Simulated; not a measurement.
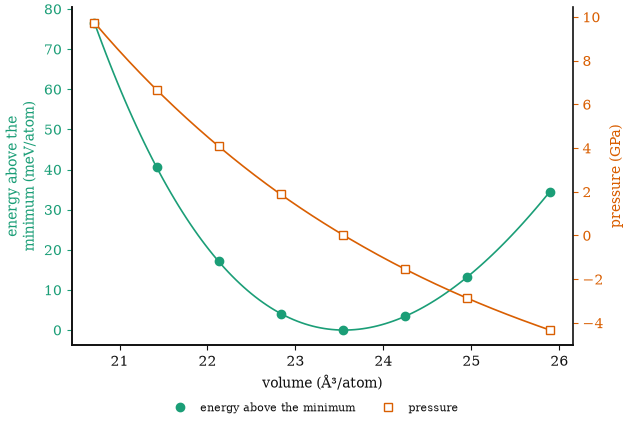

Plotted: energy above the minimum and pressure against volume for ZnSe, space group F-43m (No. 216).

Structure:
```
Zn Se
1.0
     0.00000    2.86592    2.86592
     2.86592    0.00000    2.86592
     2.86592    2.86592    0.00000
Zn Se
1 1
Direct
  0.00000 0.00000 0.00000
  0.25000 0.25000 0.25000
```

Calculation: third-order Birch-Murnaghan fit to density functional energies at scaled volumes of the given relaxed cell, shape and atoms relaxed at each volume (as far as symmetry leaves them free); energies count from the fitted minimum; plane waves with PAW datasets, Γ-centred k mesh. Level: PBE, no spin polarisation.

```tsv
setting	value
wave cutoff	420 eV
k mesh	8×8×8
occupations	Gaussian
smearing width	0.02 eV
```

**What equilibrium volume and bulk modulus follow from the curve?**

A third-order Birch–Murnaghan fit gives V0 = 23.55 Å³/atom, B0 = 56.6 GPa and B′ = 4.5.

**How does the pressure vary with volume?**

It falls from 9.74 GPa at volume 20.715 Å³/atom to −4.33 GPa at 25.893 Å³/atom, and changes sign near 23.55 Å³/atom.

Wall time of the runs with 2 atoms in the input, where recorded: PBE single point (7 runs), 2.2 to 2.6 s each; PBE cell relaxation, 11 s. They ran on one thread of Arm Neoverse V1. Each time covers all that its run computed. The hosts were shared, and the program was a development build.
